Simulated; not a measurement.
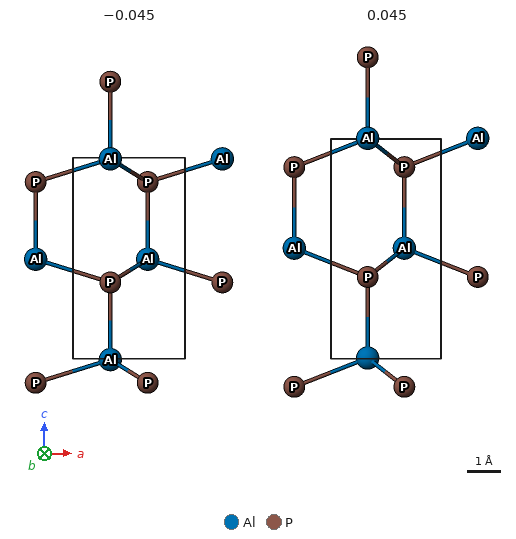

Solid AlP (set up in P6_3mc), under uniaxial strain along c (a, b and atoms relaxed), with energies (extrapolated to zero smearing) counted from the relaxed crystal, which is the row at zero. The picture shows the first and the last member. Style: ball-and-stick. Shown: the cell of the calculation, along the b axis.

Computed with an electronic-structure code: DFT PBE, scalar-relativistic, plane waves, PAW. (plane-wave cutoff 420 eV; k-point mesh 9 × 9 × 4; occupations gaussian; smearing width 0.02 eV; no spin polarisation; force threshold 0.008 eV/Å)

```tsv
strain	energy (meV/atom)	a (Å)	c (Å)	band gap (eV)
−0.045	20.50	3.926	6.094	1.46
−0.03	9.10	3.913	6.189	1.67
−0.015	?	?	?	?
0.0	0.00	3.888	6.381	1.96
0.015	2.17	3.876	6.476	1.98
0.03	8.65	3.866	6.572	1.88
0.045	19.25	3.857	6.668	1.78
```

> Fill in the missing row.

A parabola through three neighbouring rows (−0.045, −0.03, 0.0) gives, with Lagrange weights, (−0.3333)(20.50) + (1.0000)(9.10) + (0.3333)(0.00) = 2.27 meV/atom. The calculation gives 2.28 meV/atom (a = 3.900 Å, c = 6.285 Å). The estimate is 0.01 meV/atom too low. For the gap a parabola through the rows −0.045, −0.03, 0.0 gives 1.84 eV, and the calculation 1.88 eV (semilocal gaps, lower than measured ones as a rule). From the first member to the last: Al–P 2.343 → 2.459 Å, Al–P 2.373 → 2.392 Å.

The whole series:

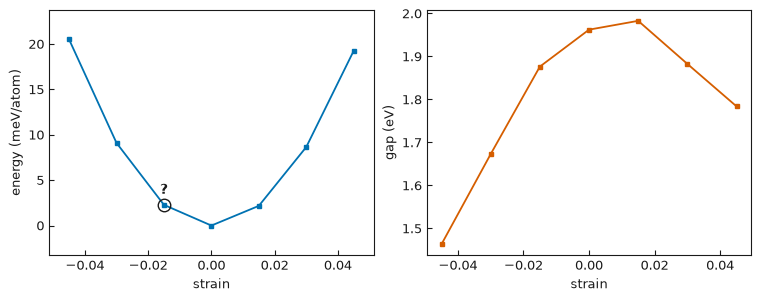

Wall-clock times with 4 atoms in the input, where recorded: PBE single point, 4.2 s on one thread of Arm Neoverse V1; PBE cell relaxation (6 runs), 17 to 26 s each on one thread of Intel Xeon 6975P-C (Granite Rapids). Launch command: `dft run input.yaml --threads 1 --pin off --max-ram 2560MiB --backend cpu --events-out ev --progress --plain --runs-dir out`. Each time covers all that its run computed. The hosts were shared, so the times are rough. The program was a development build.
